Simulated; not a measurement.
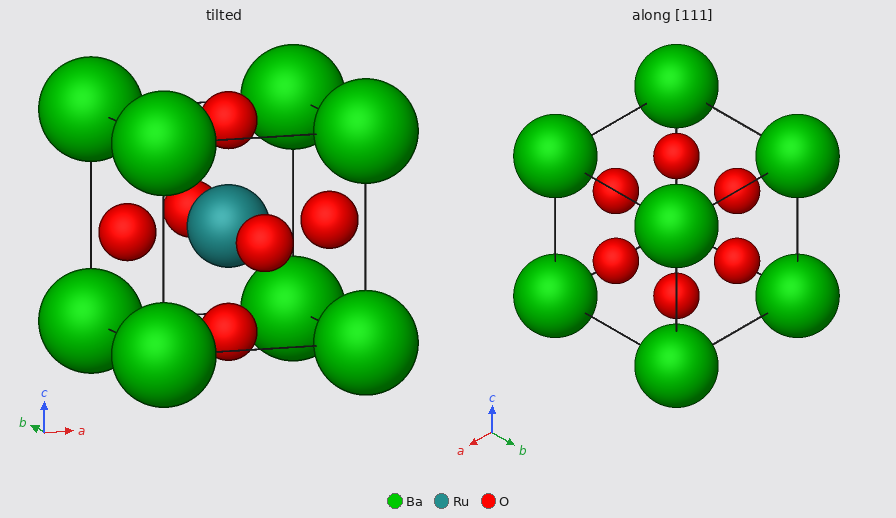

An orthographic spheres-only view of the structure, slightly off an axis and along [111]. The outline marks the conventional unit cell.

- Formula: BaRuO3.
- The atoms follow space group Pm-3m (No. 221); the Bravais lattice is primitive cubic.
- This arrangement goes by the name cubic perovskite.
- Content of the cell: 1 Ba, 1 Ru, 3 O (Z = 1).
- Each Ba atom is coordinated by twelve O in a cuboctahedral arrangement. The neighbours of Ru are six O in an octahedral arrangement. Each O atom is coordinated by four Ba and two Ru in a distorted octahedral arrangement.

Starting structure: a structure listed in the Materials Project. Earlier steps of the study may have refined or changed the cell and positions. It was run through an electronic-structure code as a DFT input.

Run time: the r2SCAN single point behind this (5 atoms in its input) took 63 s on one thread of Intel Xeon 6975P-C (Granite Rapids), with a peak memory of 0.7 GiB. The host was shared with other jobs. The program was a development build.
